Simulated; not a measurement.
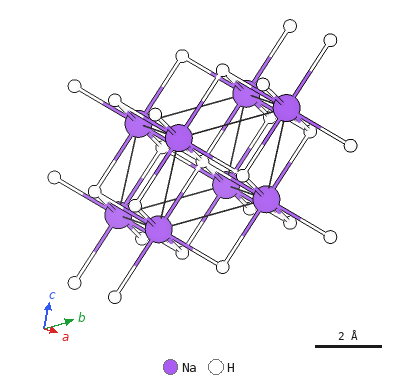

We look at a ball-and-stick model of the crystal slightly off an axis. Atoms at the boundary of the simulation cell (the box) are drawn once for each face, edge or corner they touch. The first bonded neighbours in the surrounding cells are also shown, in fainter colours.

```
CELL_PARAMETERS angstrom
0.00000 2.47389 2.47389
2.47389 0.00000 2.47389
2.47389 2.47389 0.00000
ATOMIC_POSITIONS crystal
Na 0.00000 0.00000 0.00000
H 0.50000 0.50000 0.50000
```

All computed values are from DFT, PAW plane waves, PBEsol. Settings: a kinetic-energy cutoff of 420 eV, a 9×9×9 mesh of k-points, Fermi-Dirac smearing of 0.1 eV, no spin polarisation.

Question: State the Bader charges by element.

Answer: Na +0.81 e; H -0.81 e.

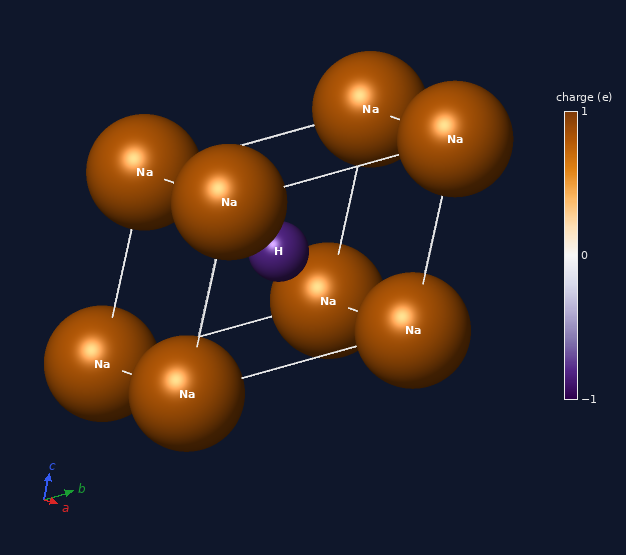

The atoms coloured by those charges.

The picture shows a structure as deposited in the Crystallography Open Database, scaled to 104.2 % of the listed volume; the geometry isn't optimised. It went into a calculation with the program.

Time and hardware: the run behind this (2 atoms in its input, 3 SCF iterations) needed 7.6 s of wall time on one thread (processor not recorded). The program was a development build.
